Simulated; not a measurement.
## ZnGeAs2 (P-4m2): the states at the Fermi level

The calculation's input:

```yaml
crystal:
  lattice:
    - [4.045538, 0.0, 0.0]
    - [0.0, 4.045538, 0.0]
    - [0.0, 0.0, 5.751654]
  atoms:
    - { symbol: Zn, position: [0.5, 0.5, 0.0] }
    - { symbol: Ge, position: [0.0, 0.0, 0.5] }
    - { symbol: As, position: [0.5, 0.0, 0.757499] }
    - { symbol: As, position: [0.0, 0.5, 0.242501] }
basis:
  ecutwfc: 420
kpoints:
  mp_grid: { grid: [10, 10, 8] }
hamiltonian:
  xc: pbesol
scf:
  occupations: { method: gaussian, width: 0.05 }
output:
  forces: true
  eigenvalues: true
  eigenstates:
    nscf_kmesh: { grid: [26, 26, 18] }
    top_band: c6
    de_dk: true
    localisation: true
  stress: true
checkpoint:
  write: ck
  compress: false
  write_wavefunctions: false
  write_every: 100000
```

Run with:

```sh
dft run input.yaml --threads 1 --pin off --max-ram 3072MiB --backend cpu --events-out ev --progress --plain --runs-dir out
```

These are results of an electronic-structure code, DFT PBEsol, scalar-relativistic, plane waves, PAW; levels and slopes on a dense k mesh at the converged density, not measurements. No spin polarisation. Mesh 26×26×18, interpolated with the band slopes. Cell and positions as given, without relaxation (residual pressure −3 GPa). The cell comes from a database of computed structures, not from a measurement.

## 1. The sheets

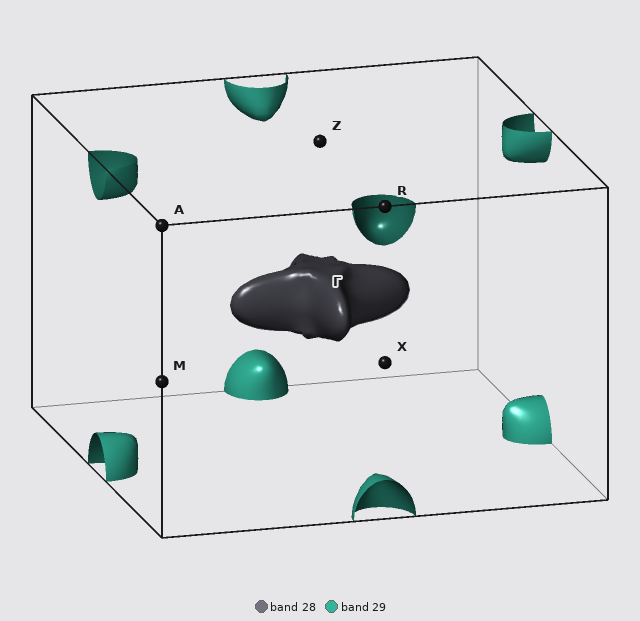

The figure shows the computed Fermi surface of this crystal. Each colour is one band. The brighter face of a sheet looks towards empty states.

Summarise the topology of this Fermi surface.

Answer. Two bands cross the Fermi level; this is a semimetal: only small electron and hole pockets. One further band (27) crosses it only in tiny pockets, up to 58 meV deep, and is left out of the picture of the sheets.

Band 28: one hole pocket centred at Γ (0.72 % of the zone).
Band 29: two electron pockets centred at R (each 0.37 % of the zone).
A pocket cut by a face of the zone is counted once with the part on the opposite face.

How large are the density of states and the plasma frequency?

Answer. The density of states at the Fermi level is 0.29 states/eV per primitive cell. The intraband plasma frequencies along the cartesian axes x, y and z of the cell as given are 1.3, 1.3 and 1.2 eV.

## 2. Cuts and bands

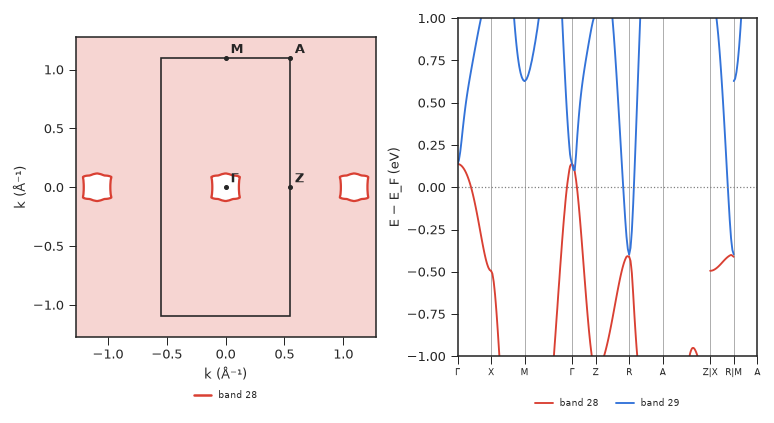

This crystal: cut through the Fermi surface in the plane through Γ, Z and M, filled states shaded, and the bands that cross the Fermi level.

For each band, read its level at the labelled points (eV from the Fermi level).

Answer.
| band | Γ | Z | M | A | R | X |
| --- | --- | --- | --- | --- | --- | --- |
| band 28 | +0.14 | below | below | below | −0.41 | −0.49 |
| band 29 | +0.14 | above | +0.63 | above | −0.40 | above |

Negative values are filled states; "above" and "below" lie outside the plotted window.

## 3. Speeds

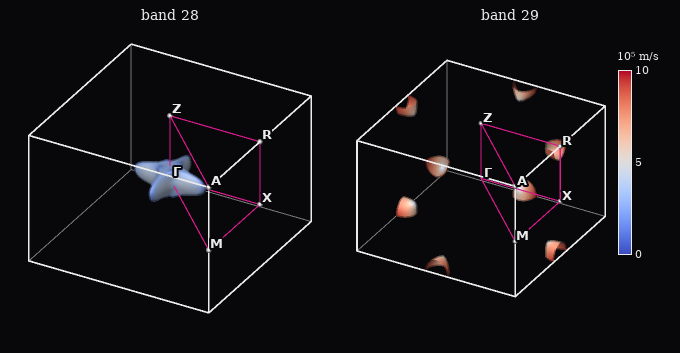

Fermi surface of this crystal, coloured by the Fermi speed.

Give the range and mean of the Fermi speed for each band.

Answer. Band 28: 1.8 to 4.5 × 10⁵ m/s over most of the sheet, 3.2 × 10⁵ m/s on average over states. Band 29: 4.9 to 8.9 × 10⁵ m/s over most of the sheet, 7.0 × 10⁵ m/s on average over states.

Which of these bands adds most to the density of states at the Fermi level?

Answer. Band 28, with 0.19 of 0.29 states/eV per cell.

## 4. Weight on the atoms

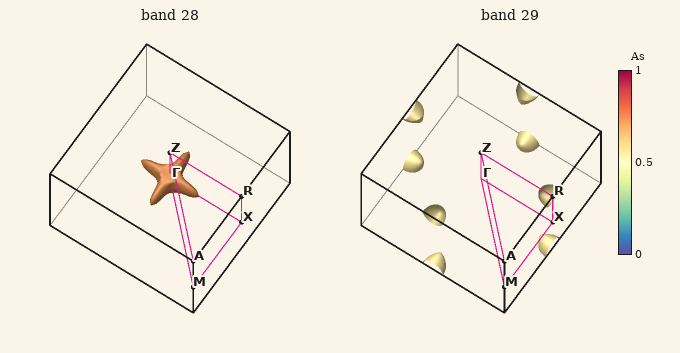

Fermi surface of this crystal, coloured by the weight of the states on As (Voronoi cells).

How much As character do the sheets have, and what else?

Answer. Band 28: As (72 %), Zn (18 %) and Ge (10 %). Band 29: As (56 %), Ge (30 %) and Zn (14 %).

Semilocal functionals overstate band overlaps, so a small overlap like this can be a small gap in truth. Necks and pockets thinner than about two mesh steps aren't resolved, so separate pockets may in truth be joined.

The run (self-consistency and the dense mesh) took 2.1 min on 1 thread of Intel(R) Xeon(R) 6975P-C (Granite Rapids), on a shared host, peak memory 1.7 GiB.
